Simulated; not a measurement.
Consider LuAs.

Space group Fm-3m. No gap opens at this level; semilocal functionals can close small gaps. The cell comes from a database of computed structures, not from a measurement.

Input

```
crystal:
  lattice:
    - [0.0, 2.838190747, 2.838190747]
    - [2.838190747, 0.0, 2.838190747]
    - [2.838190747, 2.838190747, 0.0]
  atoms:
    - { symbol: Lu, position: [0.5, 0.5, 0.5] }
    - { symbol: As, position: [0.0, 0.0, 0.0] }
basis:
  ecutwfc: 500
  fft_grid_basis: typed
kpoints:
  mp_grid: { grid: [10, 10, 10] }
hamiltonian:
  xc: pbe
  pseudopotentials: { kind: paw }
scf:
  occupations: { method: gaussian, width: 0.05 }
output:
  forces: true
  stress: true
  eigenvalues: true
  bader: true
  write_density: true
  volumetric_format: npy
  elf: true
```

Run with:

```sh
dft run input.yaml --threads 1 --pin off --max-ram 2560MiB --backend cpu --events-out ev --progress --plain --runs-dir out
```

The picture shows the conventional cell (a = 5.68 Å, b = 5.68 Å, c = 5.68 Å, α = 90.00°, β = 90.00°, γ = 90.00°).

Level of theory: DFT PBE, scalar-relativistic, plane waves, PAW.

**How does the converged density differ from a superposition of free atoms?**

As–Lu (2.84 Å): Δρ is +0.04 e/Å³ at the midpoint.
- Over the whole cell, outside the masked cores, the largest gain, 0.06 e/Å³, lies 1.0 Å from an arsenic nucleus, and the largest loss, 0.06 e/Å³, lies 1.2 Å from a lutetium nucleus.
- In all about 0.25 e an atom is rearranged against the free atoms.
- Bader charges: Lu +1.68 and As −1.68 e.

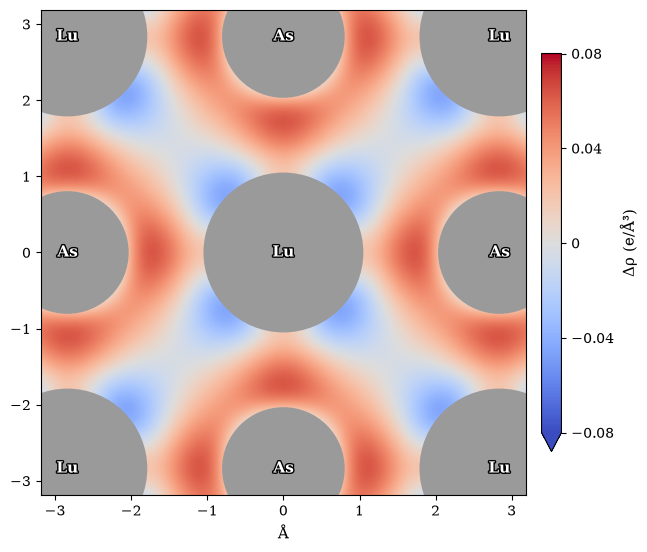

Computed deformation density: a map on the (001) plane of the conventional cell, with grey discs over the atomic cores.

Cores are masked to 1.0 Å (Lu) and 0.8 Å (As).

In a PAW calculation such maps are meaningful between the atoms, not at the nuclei.

Run time: the run behind this (2 atoms in its input) needed 15 s (wall time) on one thread of Arm Neoverse V1, with a peak memory of 0.37 GiB. The host was shared with other jobs. The program was a development build.
